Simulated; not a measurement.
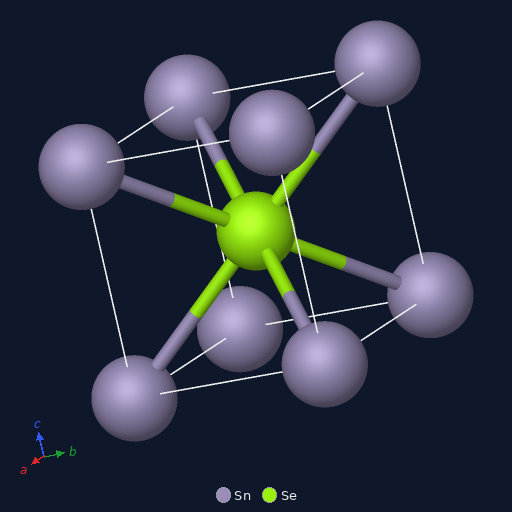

System: SnSe, space group Fm-3m (No. 225). The picture shows the cell.

Starting cell:
```
CELL_PARAMETERS angstrom
0.00000 3.01000 3.01000
3.01000 0.00000 3.01000
3.01000 3.01000 0.00000
ATOMIC_POSITIONS crystal
Sn 0.00000 0.00000 0.00000
Se 0.50000 0.50000 0.50000
```

Method: one atom of a crystal moved over a plane, all else fixed, by plane-wave density functional theory with PAW datasets, free energies less that of the undisturbed cell. Level: r2SCAN, no spin polarisation.

wave cutoff 500 eV; k mesh 10×10×10; occupations Gaussian; smearing width 0.05 eV; k shift (0, 0, 0) (mesh steps); start as given; moved atom 1; direction 1 (0.7071, 0.7071, 0) (Cartesian unit vector); direction 2 (0, 0, 1) (Cartesian unit vector).

Describe the result: the map of the energy change over displacement d2 and displacement d1. The grid: displacement d2 −0.2, −0.1, 0, 0.1, 0.2 Å; displacement d1 −0.2, −0.1, 0, 0.1, 0.2 Å.

At the origin the energy falls along both axes, so the given structure sits on a maximum in this plane and is unstable. The energy change is least, −0.0028 eV/cell, at displacement d2 of −0.1 Å and displacement d1 of −0.1 Å (and at symmetry-related or equal points), and largest, 0.0033 eV/cell, at displacement d2 of −0.2 Å and displacement d1 of −0.2 Å (and at equivalent points).

Energy change (eV/cell); rows displacement d1 (Å), columns displacement d2 (Å):
```
         -0.2     -0.1        0      0.1      0.2
-0.2   0.0033  -0.0022  -0.0027  -0.0022   0.0033
-0.1  -0.0014  -0.0028  -0.0017  -0.0028  -0.0014
   0  -0.0020  -0.0017   0.0000  -0.0017  -0.0020
 0.1  -0.0014  -0.0028  -0.0017  -0.0028  -0.0014
 0.2   0.0033  -0.0022  -0.0027  -0.0022   0.0033
```

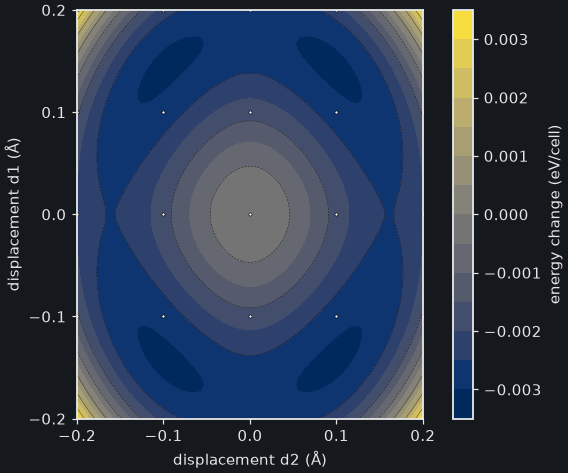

Note: reference crystal is not relaxed.

Cost: 9 of the runs behind this (r2SCAN single point; inputs of 2 atoms) needed 12 to 74 s of wall time each (median 48 s), on one thread of AMD EPYC 7R43 (Zen 3) or Intel Xeon Platinum 8259CL (Skylake/Cascade Lake). Launch command: `dft run input.yaml --threads 1 --pin off --max-ram 2560MiB --backend cpu --events-out ev --progress --plain --runs-dir out`. The hosts were shared, and the program was a development build.
